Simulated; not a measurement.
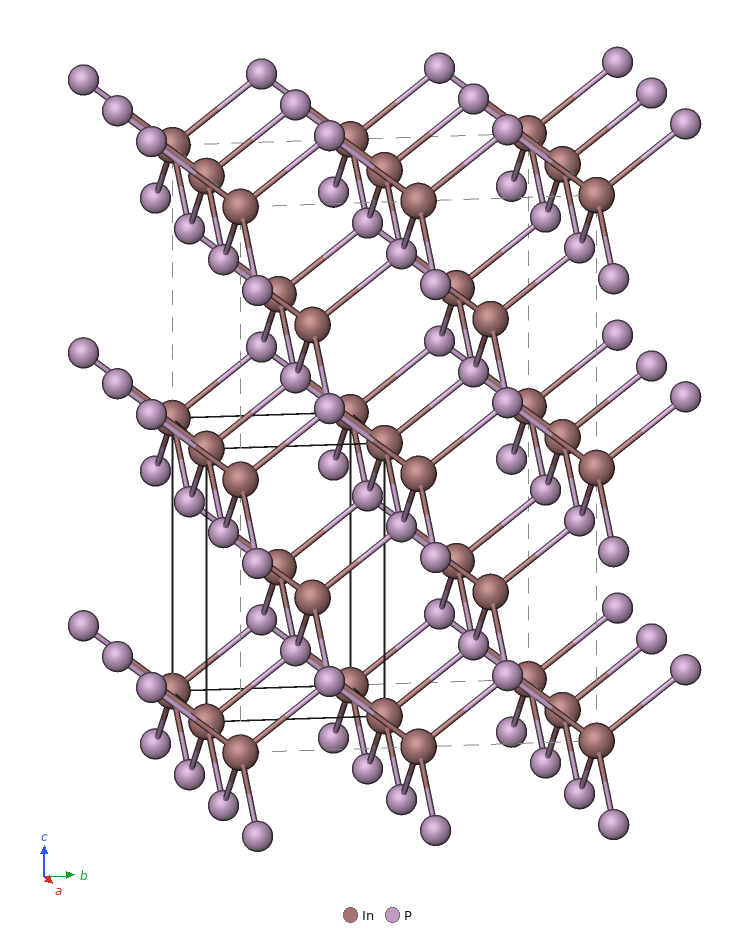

This ball-and-stick model is shown slightly off an axis. The solid frame is a single conventional unit cell within a 2×2×2 block. Some atoms of the next cells are drawn as well.

It has the composition InP. The structure has I-4m2 (No. 119) symmetry and a body-centred tetragonal lattice. In the cell are 2 In, 2 P, which makes 2 formula units. Each In atom has four P in a tetrahedral arrangement around it. Each P atom is coordinated by four In in a tetrahedral arrangement. The bonds build a three-dimensional framework.

The cell started as a structure as deposited in the Crystallography Open Database. The cell was then strained or its atoms displaced on purpose. The program was used for an electronic-structure calculation on it.

At this level of theory the run's own cell isn't at rest (compressed, at 18 GPa), so its distances can differ from those at equilibrium, the more so the softer the solid.

Run time: the r2SCAN single point behind this (2 atoms in its input) took 12 s (wall time) on one thread of Arm Neoverse V1, with a peak memory of 0.45 GiB. The host was shared, and the program was a development build.
